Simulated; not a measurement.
System: ScAl₃, space group I4/mmm (No. 139).

The given structure:
```xyz
4
Lattice="-1.9957 1.9957 4.3698 1.9957 -1.9957 4.3698 1.9957 1.9957 -4.3698" Properties=species:S:1:pos:R:3 pbc="T T T"
Sc    0.0000    0.0000    0.0000
Al    0.0000    1.9957    2.1849
Al    1.9957    0.0000    2.1849
Al    0.0000    0.0000    4.3698
```

How it was computed, with an electronic-structure code: one atom of a crystal moved along a line, all else fixed, by plane-wave density functional theory with PAW datasets, free energies less that of the undisturbed cell; scalar-relativistic. Level: PBEsol, no spin polarisation.

- wave cutoff: 420 eV
- k mesh: 16×16×16
- occupations: Gaussian
- smearing width: 0.15 eV
- k shift: (0, 0, 0) (mesh steps)
- start: relaxed
- moved atom: 2
- direction: (0, −1, 0) (Cartesian unit vector)

What does the calculation give for the energy change and force along the direction (sum over moved atoms) against displacement? The displacement takes the values −0.3, −0.1, 0.0, 0.2 Å.

The energy rises on both sides of the starting structure, which is therefore the lowest of these points. The energy change is 0.2314 eV/cell at displacement −0.3 Å and 0.1019 eV/cell at 0.2 Å; the lowest computed point is at displacement 0.0 Å (0.0000 eV/cell). The force along the direction (sum over moved atoms) falls from 1.57 eV/Å at displacement −0.3 Å to −1.03 eV/Å at 0.2 Å, and changes sign near 0.0 Å.

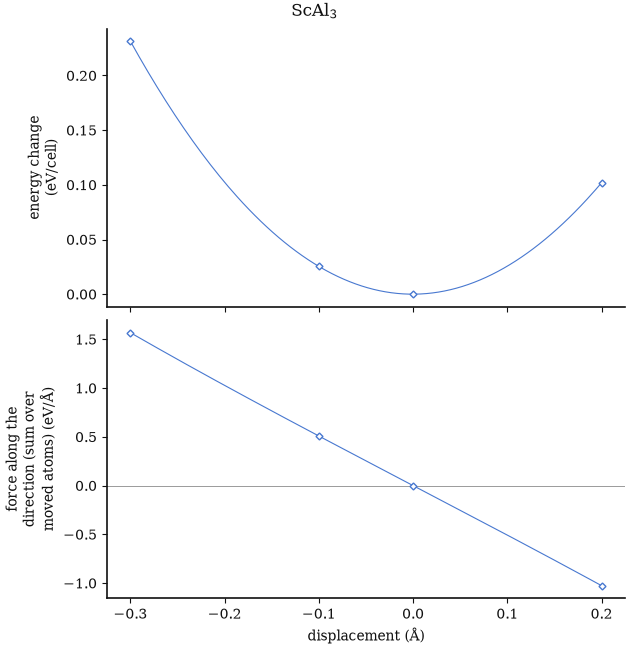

Cost: 4 of the runs behind this (PBEsol single point; inputs of 4 atoms) took 20 s to 1.9 min of wall time each, on one thread of Intel Xeon Platinum 8259CL (Skylake/Cascade Lake). Launch command: `dft run input.yaml --threads 1 --pin off --max-ram 2560MiB --backend cpu --events-out ev --progress --plain --runs-dir out`. The hosts were shared, and the program was a development build.
